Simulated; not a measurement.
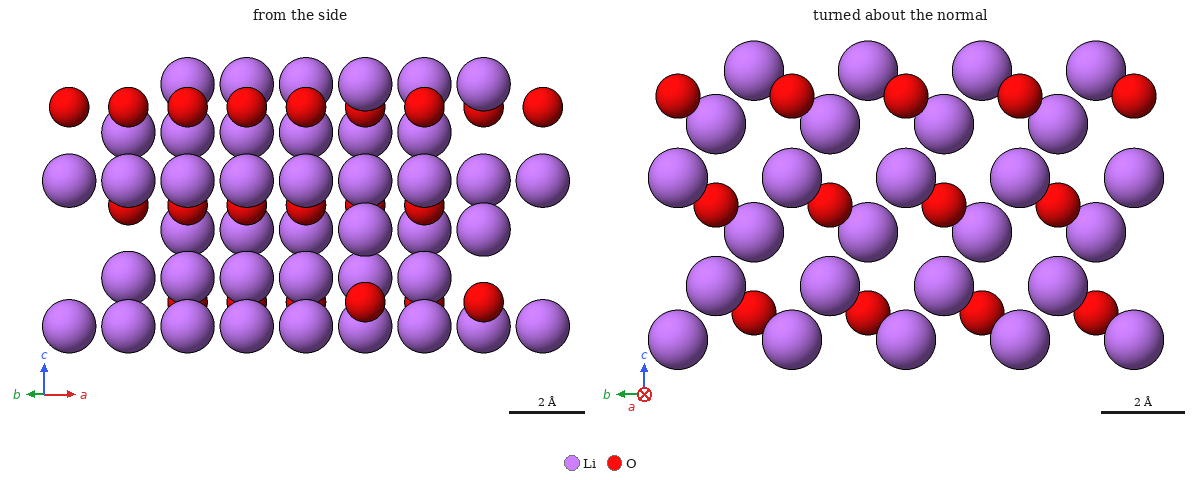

A spheres-only picture of a periodic slab, seen from the side and turned about the normal. The surface normal points up in side views; the vacuum is left out. 1×2 cells are drawn in the plane, with atoms at the edges repeated.

The cell holds 24 Li, 12 O. The slab was cut from bulk Li2O (Fm-3m).

With which atoms do the two faces end?

Answer. The top face ends in Li, the bottom face in Li. The two faces are alike.

What is the thickness of the slab?

Answer. About 7 Å from the lowest to the highest atom.

Count the planes and say what each contains, starting at the top.

Answer. Nine planes: Li / O / Li / Li / O / Li / Li / O / Li.

Which lattice plane is parallel to the surface?

Answer. (1 1 1).

Computed with DFT PBE+D3(BJ), scalar-relativistic, plane waves, PAW. Settings: wavefunction cutoff 420 eV, a 3×3×1 grid in reciprocal space, Gaussian smearing of 0.05 eV, no spin polarisation.

Where are the valence and conduction edges, measured from the vacuum above the top face?

Answer. The valence edge lies 3.93 eV below it (ionisation potential) and the conduction edge 1.27 eV (electron affinity). These are Kohn-Sham band edges, only estimates of the true removal and addition energies, and on cut faces they can belong to dangling-bond states in place of the bulk bands.

It goes back to a structure based on an entry of the Crystallography Open Database, from which, or from its relaxed cell, a slab was cut. The atoms were relaxed in a fixed cell with DFT PBE+D3(BJ), scalar-relativistic, plane waves, PAW, but for 16 held in place.

Cost: a run of the PBE+D3(BJ) relaxation behind this (36 atoms in its input) needed 32 s on 4 threads of Arm Neoverse V1, with a peak memory of 1.4 GiB. The command was `dft run input.yaml --threads 4 --pin off --max-ram 10240MiB --backend cpu --events-out ev --progress --plain --runs-dir out`. The host was shared, so the time is rough. The program was a development build.
